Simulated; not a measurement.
**Geometry relaxation of BN (part 2 of 2)**

The same run, continued: BN (P6₃/mmc, 4 atoms in the cell); DFT, PBE, plane waves, PAW, no spin polarisation; cutoff 420 eV, 1×1×1 k-mesh, Gaussian smearing of 0.02 eV. The structure derives from a Materials Project entry. Some settings of this run were made unusual or wrong on purpose.

Geometry of the input (Å; fractional positions):
```
2.5122  0.0000  0.0000
-1.2561  2.1756  0.0000
0.0000  0.0000  8.3432
B  0.3333  0.6667  0.2500
B  0.6667  0.3333  0.7500
N  0.3333  0.6667  0.7500
N  0.6667  0.3333  0.2500
```

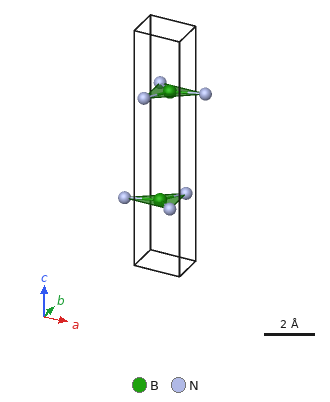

The geometry at step 13 of the log (polyhedral view of the cell of the calculation, seen slightly off an axis; polyhedra are completed across the faces of the cell).

What the program printed, continued:
```
relax step  25: F+E_penalty+E_count = -1073.00260951 eV  Δ(F+E_penalty+E_count) = +3.506e-8 eV  max|allowed force component| = 2.116e-25 eV/Å  Δτ_max = 0.0000 Å  P = +0.046 GPa  Ω = 59.911 Å³  stress off target by 9.74e-2 GPa  SCF on the basis re-selected at this cell (its energy is not comparable with the rows above)  (5 SCF iters)
SCF 26 converged in 6 iterations: F = -1073.000917 eV  dr2 = 4.55e-9
relax step  26: F+E_penalty+E_count = -1073.00091671 eV  Δ(F+E_penalty+E_count) = +1.693e-3 eV  max|allowed force component| = 1.478e-23 eV/Å  Δτ_max = 0.0000 Å  P = -0.008 GPa  Ω = 60.652 Å³  energy of the carried Pulay correction = -1.968e-3 eV  (6 SCF iters, dr2 threshold 2.37e-8 eV, accepted)
iter 1 solved again at ethr=7.25e-9 eV; its pass at ethr=3.10e-3 eV (dr2=1.16e-6 eV) is discarded
SCF iter   1: F=—  HF=-1073.001841 eV  |F-HF|=—  |Δ(HF+E_count)|=         —  Δρ=8.87e-5  dr2=3.81e-7  ethr=7.25e-9  ⟨swp⟩=3.0  Hψ=112  notcnv=0
preconditioner: auto → none  [insulator: Δε(μ)=5.240 eV  Ē_g=13.064 eV  σ=0.020 eV  W_gap=1.00  n_scr=6 (ndim 8)  ℏωp=19.1 eV  f_vac=0.323  D(μ)=0.00/eV (n_scr^D=0)  ε∞_Penn≈3.1]
SCF iter   2: F=—  HF=-1073.001870 eV  |F-HF|=—  |Δ(HF+E_count)|=   2.90e-5  Δρ=4.49e-5  dr2=9.51e-8  ethr=2.38e-9  ⟨swp⟩=3.0  Hψ=25  notcnv=0
SCF iter   3: F=—  HF=-1073.001874 eV  |F-HF|=—  |Δ(HF+E_count)|=   3.93e-6  Δρ=3.41e-6  dr2=2.12e-9  ethr=5.95e-10  ⟨swp⟩=3.0  Hψ=23  notcnv=0
SCF iter   4: F=—  HF=-1073.001874 eV  |F-HF|=—  |Δ(HF+E_count)|=   1.12e-8  Δρ=7.50e-7  dr2=2.83e-10  ethr=1.32e-11  ⟨swp⟩=2.0  Hψ=20  notcnv=0
SCF iter   5: F=—  HF=-1073.001874 eV  |F-HF|=—  |Δ(HF+E_count)|=  3.52e-10  Δρ=3.95e-7  dr2=6.55e-11  ethr=1.00e-12  ⟨swp⟩=4.0  Hψ=40  notcnv=0
SCF iter   6: F=-1073.001874 eV  HF=-1073.001874 eV  |F-HF|=1.41e-11  |Δ(HF+E_count)|=  6.34e-11  Δρ=1.50e-7  dr2=8.98e-12  ethr=1.00e-12  ⟨swp⟩=4.0  Hψ=40  notcnv=0
SCF 27 converged in 6 iterations: F = -1073.001874 eV  dr2 = 8.98e-12
relax step  27: F+E_penalty+E_count = -1073.00187438 eV  Δ(F+E_penalty+E_count) = -9.577e-4 eV  max|allowed force component| = 4.460e-27 eV/Å  Δτ_max = 0.0000 Å  P = -0.000 GPa  Ω = 60.652 Å³  stress off target by 3.64e-2 GPa  SCF on the basis re-selected at this cell (its energy is not comparable with the rows above)  (6 SCF iters)
basis re-selected at this cell: Δ(F+E_penalty+E_count) = -9.577e-4 eV, ΔP = +0.008 GPa vs the last step (what re-selecting the basis moved, of the pressure what is left beyond the Pulay correction that the steps carried, after the strain that the cell walked since its last selection, with what the two solves' SCF thresholds leave and, on support functions, any second-order correction that the steps lacked; it is no measure of the basis error at this ecutwfc). This SCF's stress stands 3.64e-2 GPa from its target on what of the cell is left free (relax.cell.stress_tol is 5.00e-2 GPa) and its largest allowed force component is 4.46e-27 eV/Å (relax.f_tol is 5.00e-3 eV/Å): within both
SCF converged after 6 iterations
Free energy (F): -1073.001874 eV
Harris-Foulkes:  -1073.001874 eV  (|F-HF|=1.41e-11)
Internal energy: -1073.001874 eV  (E = F + TS)
E sigma→0 (E₀):  -1073.001874 eV
Fermi energy:    2.074915 eV
--- Per-component energies (eV) ---
  E_band       = -88.415786
  E_kinetic    = 384.493220
  E_local      = -1292.758083  (includes V_loc(G=0)·N_el)
  E_nonlocal   = 106.019844
  E_hartree    = 491.917370
  E_xc         = -179.066054
  E_vxc        = -221.759229  (∫ρ·V_xc dr)
  E_paw        = -416.175938  (= ΣΔE_a)
  E_vpaw       = -48.246474  (= ΣTr[D̂ρ^β])
  E_aug_tail   = 0.000233  (compensation charges beyond the density's cutoff)
  E_ewald      = -167.432467
  E_smearing   = -0.000000  (= −TS)
  E_closure    = -0.000000  (closes the sum)
  Σ components = -1073.001874   (vs F -1073.001874, Δ=0.00e0)
--- Forces (eV/Å), atoms counted from 1 ---
  atom   1  B     -0.00000000     0.00000000     0.00000000
  atom   2  B      0.00000000    -0.00000000     0.00000000
  atom   3  N      0.00000000    -0.00000000     0.00000000
  atom   4  N     -0.00000000     0.00000000     0.00000000
  max |Σ_I F_I| component: 1.82e-27 eV/Å
--- Stress (GPa, compression-positive) ---
       -0.018874      -0.000000       0.000000
       -0.000000      -0.018874       0.000000
        0.000000       0.000000       0.036367
  P = ⅓ Tr σ = -0.0005 GPa (-0.005 kbar)
--- Band table (eV) ---
  k-point 0: bands = ["-16.5471", "-16.5438", "-4.5195", "-4.4053", "-0.5485", "-0.5485", "-0.5477", "-0.5477", "4.6974", "6.7361", "7.7268", "11.0023"]
--- Relaxed structure (19 steps of the walk, 19 accepted, 8 SCFs on fresh bases) ---
  F+E_penalty+E_count = -1073.00187438 eV   max|allowed force component| = 4.460e-27 eV/Å   (the final SCF, on the basis selected at the relaxed cell)
  cell:  # Å, volume = 60.6515 Å³
    - [2.5700368450911197, 2.9532384113130824e-11, 0.0]
    - [-1.2850184225711356, 2.2257171964961557, 0.0]
    - [0.0, 0.0, 10.603086322195608]
  atoms:
    - { symbol: B, position: [0.33333333333333326, 0.6666666666666667, 0.25] }
    - { symbol: B, position: [0.6666666666666666, 0.3333333333333333, 0.75] }
    - { symbol: N, position: [0.33333333333333326, 0.6666666666666667, 0.75] }
    - { symbol: N, position: [0.6666666666666666, 0.3333333333333333, 0.25] }
```

Trajectory as extended XYZ (Å, eV, eV/Å), 27 frames, from step=1 to step=27:
```
4
Lattice="2.5122 0.0000 0.0000 -1.2561 2.1756 0.0000 0.0000 0.0000 8.3432" Properties=species:S:1:pos:R:3:forces:R:3 step=1 energy=-1072.82335 pressure_GPa=14.33
B     0.0000    1.4504    2.0858    0.0000   0.0000   0.0000
B     1.2561    0.7252    6.2574    0.0000   0.0000   0.0000
N     0.0000    1.4504    6.2574    0.0000   0.0000   0.0000
N     1.2561    0.7252    2.0858    0.0000   0.0000   0.0000
4
Lattice="2.5506 0.0000 0.0000 -1.2753 2.2089 0.0000 0.0000 0.0000 8.6844" Properties=species:S:1:pos:R:3:forces:R:3 step=2 energy=-1072.94067 pressure_GPa=3.83
B     0.0000    1.4726    2.1711    0.0000   0.0000   0.0000
B     1.2753    0.7363    6.5133    0.0000   0.0000   0.0000
N     0.0000    1.4726    6.5133    0.0000   0.0000   0.0000
N     1.2753    0.7363    2.1711    0.0000   0.0000   0.0000
4
Lattice="2.5657 0.0000 0.0000 -1.2828 2.2219 0.0000 0.0000 0.0000 8.8491" Properties=species:S:1:pos:R:3:forces:R:3 step=3 energy=-1072.94820 pressure_GPa=0.19
B     0.0000    1.4813    2.2123    0.0000   0.0000   0.0000
B     1.2828    0.7406    6.6368    0.0000   0.0000   0.0000
N     0.0000    1.4813    6.6368    0.0000   0.0000   0.0000
N     1.2828    0.7406    2.2123    0.0000   0.0000   0.0000
4
Lattice="2.5665 0.0000 0.0000 -1.2833 2.2227 0.0000 0.0000 0.0000 8.8540" Properties=species:S:1:pos:R:3:forces:R:3 step=4 energy=-1072.94805 pressure_GPa=0.00
B     0.0000    1.4818    2.2135    0.0000   0.0000   0.0000
B     1.2833    0.7409    6.6405    0.0000   0.0000   0.0000
N     0.0000    1.4818    6.6405    0.0000   0.0000   0.0000
N     1.2833    0.7409    2.2135    0.0000   0.0000   0.0000
4
Lattice="2.5665 0.0000 0.0000 -1.2833 2.2227 0.0000 0.0000 0.0000 8.8540" Properties=species:S:1:pos:R:3:forces:R:3 step=5 energy=-1072.98455 pressure_GPa=0.91
B     0.0000    1.4818    2.2135    0.0000   0.0000   0.0000
B     1.2833    0.7409    6.6405    0.0000   0.0000   0.0000
N     0.0000    1.4818    6.6405    0.0000   0.0000   0.0000
N     1.2833    0.7409    2.2135    0.0000   0.0000   0.0000
4
Lattice="2.5697 0.0000 0.0000 -1.2848 2.2254 0.0000 0.0000 0.0000 9.0512" Properties=species:S:1:pos:R:3:forces:R:3 step=6 energy=-1072.98693 pressure_GPa=0.18
B     0.0000    1.4836    2.2628    0.0000   0.0000   0.0000
B     1.2848    0.7418    6.7884    0.0000   0.0000   0.0000
N     0.0000    1.4836    6.7884    0.0000   0.0000   0.0000
N     1.2848    0.7418    2.2628    0.0000   0.0000   0.0000
4
Lattice="2.5709 0.0000 0.0000 -1.2854 2.2264 0.0000 0.0000 0.0000 9.4147" Properties=species:S:1:pos:R:3:forces:R:3 step=7 energy=-1072.98432 pressure_GPa=-0.19
B     0.0000    1.4843    2.3537    0.0000   0.0000   0.0000
B     1.2854    0.7421    7.0611    0.0000   0.0000   0.0000
N     0.0000    1.4843    7.0611    0.0000   0.0000   0.0000
N     1.2854    0.7421    2.3537    0.0000   0.0000   0.0000
4
Lattice="2.5701 0.0000 0.0000 -1.2850 2.2257 0.0000 0.0000 0.0000 9.4504" Properties=species:S:1:pos:R:3:forces:R:3 step=8 energy=-1072.98377 pressure_GPa=-0.04
B     0.0000    1.4838    2.3626    0.0000   0.0000   0.0000
B     1.2850    0.7419    7.0878    0.0000   0.0000   0.0000
N     0.0000    1.4838    7.0878    0.0000   0.0000   0.0000
N     1.2850    0.7419    2.3626    0.0000   0.0000   0.0000
4
Lattice="2.5698 0.0000 0.0000 -1.2849 2.2255 0.0000 0.0000 0.0000 9.4499" Properties=species:S:1:pos:R:3:forces:R:3 step=9 energy=-1072.98382 pressure_GPa=-0.00
B     0.0000    1.4837    2.3625    0.0000   0.0000   0.0000
B     1.2849    0.7418    7.0874    0.0000   0.0000   0.0000
N     0.0000    1.4837    7.0874    0.0000   0.0000   0.0000
N     1.2849    0.7418    2.3625    0.0000   0.0000   0.0000
4
Lattice="2.5698 0.0000 0.0000 -1.2849 2.2255 0.0000 0.0000 0.0000 9.4499" Properties=species:S:1:pos:R:3:forces:R:3 step=10 energy=-1072.99430 pressure_GPa=0.06
B     0.0000    1.4837    2.3625    0.0000   0.0000   0.0000
B     1.2849    0.7418    7.0874    0.0000   0.0000   0.0000
N     0.0000    1.4837    7.0874    0.0000   0.0000   0.0000
N     1.2849    0.7418    2.3625    0.0000   0.0000   0.0000
4
Lattice="2.5697 0.0000 0.0000 -1.2848 2.2254 0.0000 0.0000 0.0000 9.6034" Properties=species:S:1:pos:R:3:forces:R:3 step=11 energy=-1072.99350 pressure_GPa=0.06
B     0.0000    1.4836    2.4008    0.0000   0.0000   0.0000
B     1.2848    0.7418    7.2025    0.0000   0.0000   0.0000
N     0.0000    1.4836    7.2025    0.0000   0.0000   0.0000
N     1.2848    0.7418    2.4008    0.0000   0.0000   0.0000
4
Lattice="2.5698 0.0000 0.0000 -1.2849 2.2255 0.0000 0.0000 0.0000 9.7956" Properties=species:S:1:pos:R:3:forces:R:3 step=12 energy=-1072.99093 pressure_GPa=-0.01
B     0.0000    1.4837    2.4489    0.0000   0.0000   0.0000
B     1.2849    0.7418    7.3467    0.0000   0.0000   0.0000
N     0.0000    1.4837    7.3467    0.0000   0.0000   0.0000
N     1.2849    0.7418    2.4489    0.0000   0.0000   0.0000
4
Lattice="2.5698 0.0000 0.0000 -1.2849 2.2255 0.0000 0.0000 0.0000 9.7956" Properties=species:S:1:pos:R:3:forces:R:3 step=13 energy=-1073.00016 pressure_GPa=0.11
B     0.0000    1.4837    2.4489    0.0000   0.0000   0.0000
B     1.2849    0.7418    7.3467    0.0000   0.0000   0.0000
N     0.0000    1.4837    7.3467    0.0000   0.0000   0.0000
N     1.2849    0.7418    2.4489    0.0000   0.0000   0.0000
4
Lattice="2.5701 0.0000 0.0000 -1.2851 2.2258 0.0000 0.0000 0.0000 10.0584" Properties=species:S:1:pos:R:3:forces:R:3 step=14 energy=-1072.99674 pressure_GPa=-0.08
B     0.0000    1.4839    2.5146    0.0000   0.0000   0.0000
B     1.2851    0.7419    7.5438    0.0000   0.0000   0.0000
N     0.0000    1.4839    7.5438    0.0000   0.0000   0.0000
N     1.2851    0.7419    2.5146    0.0000   0.0000   0.0000
4
Lattice="2.5698 0.0000 0.0000 -1.2849 2.2255 0.0000 0.0000 0.0000 10.0250" Properties=species:S:1:pos:R:3:forces:R:3 step=15 energy=-1072.99737 pressure_GPa=0.00
B     0.0000    1.4837    2.5062    0.0000   0.0000   0.0000
B     1.2849    0.7418    7.5187    0.0000   0.0000   0.0000
N     0.0000    1.4837    7.5187    0.0000   0.0000   0.0000
N     1.2849    0.7418    2.5062    0.0000   0.0000   0.0000
4
Lattice="2.5698 0.0000 0.0000 -1.2849 2.2255 0.0000 0.0000 0.0000 10.0250" Properties=species:S:1:pos:R:3:forces:R:3 step=16 energy=-1073.00076 pressure_GPa=0.06
B     0.0000    1.4837    2.5062    0.0000   0.0000   0.0000
B     1.2849    0.7418    7.5187    0.0000   0.0000   0.0000
N     0.0000    1.4837    7.5187    0.0000   0.0000   0.0000
N     1.2849    0.7418    2.5062    0.0000   0.0000   0.0000
4
Lattice="2.5698 0.0000 0.0000 -1.2849 2.2255 0.0000 0.0000 0.0000 10.1166" Properties=species:S:1:pos:R:3:forces:R:3 step=17 energy=-1072.99963 pressure_GPa=0.02
B     0.0000    1.4837    2.5291    0.0000   0.0000   0.0000
B     1.2849    0.7418    7.5874    0.0000   0.0000   0.0000
N     0.0000    1.4837    7.5874    0.0000   0.0000   0.0000
N     1.2849    0.7418    2.5291    0.0000   0.0000   0.0000
4
Lattice="2.5698 0.0000 0.0000 -1.2849 2.2256 0.0000 0.0000 0.0000 10.1621" Properties=species:S:1:pos:R:3:forces:R:3 step=18 energy=-1072.99897 pressure_GPa=-0.00
B     0.0000    1.4837    2.5405    0.0000   0.0000   0.0000
B     1.2849    0.7419    7.6216    0.0000   0.0000   0.0000
N     0.0000    1.4837    7.6216    0.0000   0.0000   0.0000
N     1.2849    0.7419    2.5405    0.0000   0.0000   0.0000
4
Lattice="2.5698 0.0000 0.0000 -1.2849 2.2256 0.0000 0.0000 0.0000 10.1621" Properties=species:S:1:pos:R:3:forces:R:3 step=19 energy=-1073.00158 pressure_GPa=0.03
B     0.0000    1.4837    2.5405    0.0000   0.0000   0.0000
B     1.2849    0.7419    7.6216    0.0000   0.0000   0.0000
N     0.0000    1.4837    7.6216    0.0000   0.0000   0.0000
N     1.2849    0.7419    2.5405    0.0000   0.0000   0.0000
4
Lattice="2.5698 0.0000 0.0000 -1.2849 2.2255 0.0000 0.0000 0.0000 10.2525" Properties=species:S:1:pos:R:3:forces:R:3 step=20 energy=-1073.00051 pressure_GPa=0.01
B     0.0000    1.4837    2.5631    0.0000   0.0000   0.0000
B     1.2849    0.7418    7.6894    0.0000   0.0000   0.0000
N     0.0000    1.4837    7.6894    0.0000   0.0000   0.0000
N     1.2849    0.7418    2.5631    0.0000   0.0000   0.0000
4
Lattice="2.5699 0.0000 0.0000 -1.2849 2.2256 0.0000 0.0000 0.0000 10.2897" Properties=species:S:1:pos:R:3:forces:R:3 step=21 energy=-1073.00000 pressure_GPa=0.00
B     0.0000    1.4837    2.5724    0.0000   0.0000   0.0000
B     1.2849    0.7419    7.7173    0.0000   0.0000   0.0000
N     0.0000    1.4837    7.7173    0.0000   0.0000   0.0000
N     1.2849    0.7419    2.5724    0.0000   0.0000   0.0000
4
Lattice="2.5699 0.0000 0.0000 -1.2849 2.2256 0.0000 0.0000 0.0000 10.2897" Properties=species:S:1:pos:R:3:forces:R:3 step=22 energy=-1073.00433 pressure_GPa=0.06
B     0.0000    1.4837    2.5724    0.0000   0.0000   0.0000
B     1.2849    0.7419    7.7173    0.0000   0.0000   0.0000
N     0.0000    1.4837    7.7173    0.0000   0.0000   0.0000
N     1.2849    0.7419    2.5724    0.0000   0.0000   0.0000
4
Lattice="2.5700 0.0000 0.0000 -1.2850 2.2257 0.0000 0.0000 0.0000 10.4934" Properties=species:S:1:pos:R:3:forces:R:3 step=23 energy=-1073.00239 pressure_GPa=-0.03
B     0.0000    1.4838    2.6233    0.0000   0.0000   0.0000
B     1.2850    0.7419    7.8700    0.0000   0.0000   0.0000
N     0.0000    1.4838    7.8700    0.0000   0.0000   0.0000
N     1.2850    0.7419    2.6233    0.0000   0.0000   0.0000
4
Lattice="2.5699 0.0000 0.0000 -1.2849 2.2256 0.0000 0.0000 0.0000 10.4749" Properties=species:S:1:pos:R:3:forces:R:3 step=24 energy=-1073.00261 pressure_GPa=-0.01
B     0.0000    1.4837    2.6187    0.0000   0.0000   0.0000
B     1.2849    0.7419    7.8561    0.0000   0.0000   0.0000
N     0.0000    1.4837    7.8561    0.0000   0.0000   0.0000
N     1.2849    0.7419    2.6187    0.0000   0.0000   0.0000
4
Lattice="2.5699 0.0000 0.0000 -1.2849 2.2256 0.0000 0.0000 0.0000 10.4749" Properties=species:S:1:pos:R:3:forces:R:3 step=25 energy=-1073.00261 pressure_GPa=0.05
B     0.0000    1.4837    2.6187    0.0000   0.0000   0.0000
B     1.2849    0.7419    7.8561    0.0000   0.0000   0.0000
N     0.0000    1.4837    7.8561    0.0000   0.0000   0.0000
N     1.2849    0.7419    2.6187    0.0000   0.0000   0.0000
4
Lattice="2.5700 0.0000 0.0000 -1.2850 2.2257 0.0000 0.0000 0.0000 10.6031" Properties=species:S:1:pos:R:3:forces:R:3 step=26 energy=-1073.00092 pressure_GPa=-0.01
B     0.0000    1.4838    2.6508    0.0000   0.0000   0.0000
B     1.2850    0.7419    7.9523    0.0000   0.0000   0.0000
N     0.0000    1.4838    7.9523    0.0000   0.0000   0.0000
N     1.2850    0.7419    2.6508    0.0000   0.0000   0.0000
4
Lattice="2.5700 0.0000 0.0000 -1.2850 2.2257 0.0000 0.0000 0.0000 10.6031" Properties=species:S:1:pos:R:3:forces:R:3 step=27 energy=-1073.00187 pressure_GPa=-0.00
B     0.0000    1.4838    2.6508    0.0000   0.0000   0.0000
B     1.2850    0.7419    7.9523    0.0000   0.0000   0.0000
N     0.0000    1.4838    7.9523    0.0000   0.0000   0.0000
N     1.2850    0.7419    2.6508    0.0000   0.0000   0.0000
```

Outcome:

| quantity | value |
| --- | --- |
| outcome | converged |
| space group (tolerance 0.01 Å) | P6₃/mmc (194) |
| electrons treated | 16 |
| free energy | −1073.0019 eV |
| Fermi energy | 2.075 eV |
| gap on the k-point mesh | 5.25 eV |
| pressure | 0.00 GPa |
| final volume | 60.65 Å³ |
| largest force (length of the vector) at the end | under 0.001 eV/Å |
| final cell | a = 2.570 Å, b = 2.570 Å, c = 10.603 Å, α = 90.00°, β = 90.00°, γ = 120.00° |
| hardware | 4 threads of AMD EPYC (Zen 3), 64 GiB of memory available, shared host |
| wall time | 4.3 s (CPU time 11 s) |
| peak memory | 0.32 GiB |

This input holds a deliberate fault: one k-point for a small cell (`kpoints.mp_grid.grid`). One point cannot sample the zone of a small cell. The program still converged; that alone doesn't make its numbers results for the intended system.
